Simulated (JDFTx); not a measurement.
**YSi₂: 7 runs along one coordinate**

System: YSi₂ (3 atoms in the cell).
Method: Kohn-Sham DFT of a periodic cell, PBE, PseudoDojo-SR-PBE-0.5-standard, no spin polarisation (JDFTx 1.7.0 (patched build)).

The 7 runs differ only in the geometry, by an even scaling of the cell at fixed fractional positions. The structure derives from an entry of the Crystallography Open Database.

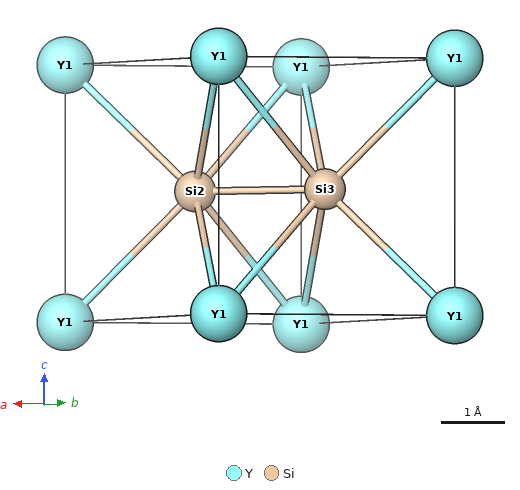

Figure 1. The structure of run 4 (ball-and-stick view of the cell of the calculation, seen at an oblique angle; atoms are numbered from 1 in the order of the input).

## Input of run 4
```
lattice \
    7.2754455798    -3.6377227899     0.0000000000 \
    0.0000000000     6.3007206960     0.0000000000 \
    0.0000000000     0.0000000000     7.8234661560
coords-type Lattice
ion Y      0.0000000000     0.0000000000     0.0000000000 1
ion Si     0.6666666667     0.3333333333     0.5000000000 1
ion Si     0.3333333333     0.6666666667     0.5000000000 1

ion-species pseudo/Y.upf
ion-species pseudo/Si.upf
elec-cutoff 36 288
elec-ex-corr gga-PBE
kpoint-folding 8 8 7
elec-smearing Fermi 0.0018374661
elec-n-bands 15
electronic-SCF nIterations 100 energyDiffThreshold 1e-09
electronic-minimize nIterations 30 energyDiffThreshold 1e-7
forces-output-coords Cartesian

dump-name run.$VAR
dump End Ecomponents EigStats BandEigs Kpoints Forces Stress
```

Command:
```bash
jdftx -c 1 -i YSi2.in -o YSi2.out
```

Run 6 differs from it as follows:
```diff
-    7.2754455798    -3.6377227899     0.0000000000 \
-    0.0000000000     6.3007206960     0.0000000000 \
-    0.0000000000     0.0000000000     7.8234661560
+    7.3711861062    -3.6855930532     0.0000000000 \
+    0.0000000000     6.3836344240     0.0000000000 \
+    0.0000000000     0.0000000000     7.9264183063
```

## Results, with one run withheld

```csv
run,volume per atom (Å³),"free energy per atom, from the lowest run given (meV)",pressure (GPa)
1,16.652,146.85,20.29
2,17.006,105.96,16.71
3,17.360,72.61,13.48
4,17.715,46.01,10.60
5,18.069,25.41,8.04
6,18.423,?,?
7,18.777,0.00,3.57
```

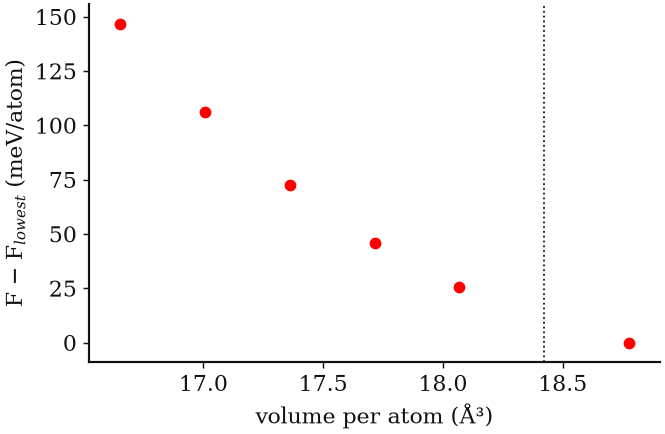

Figure 2. Free energy per atom of the runs given; the dotted line marks run 6.

Estimate the energy of run 6 from the others.

A cubic polynomial in V^(−2/3) (the Birch–Murnaghan form), fitted to the 6 runs given, misses them by at most 0.04 meV per atom. With x = V^(−2/3) − 0.14794 Å⁻², it reads F = 55.792 + 13035 x + 6.8791e+05 x² + 2.2886e+06 x³ (meV per atom). At run 6 it gives 10.30 meV per atom, and the run itself gives 10.22. The slope of the fit gives a pressure −dF/dV of 5.72 GPa there, and the run prints 5.69 GPa. The fit has no minimum inside this range.

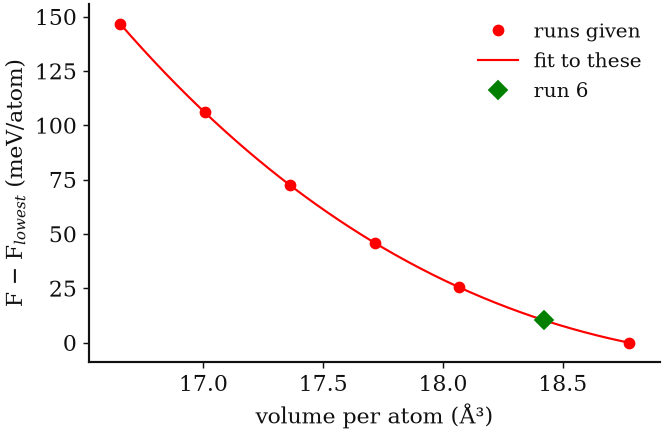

Figure 3. The fit and the withheld run.

## Some lines of the output (run 6)
```
[...]
unit cell volume = 372.977
     Etot =      -46.5203356977743709
        F =      -46.5208770388054660
	HOMO-LUMO gap: +0.002293
	Optical gap  : +0.018709 at state 1 ( [ +0.000000 +0.000000 +0.142857 ] spin 0 )
```

Timing: 7 timed runs behind this (PBE equation of state; inputs of 3 atoms) needed 76 s to 1.7 min of wall time each (median 82 s), on one thread of Intel Xeon Platinum 8488C (Sapphire Rapids). The hosts were shared with other jobs.
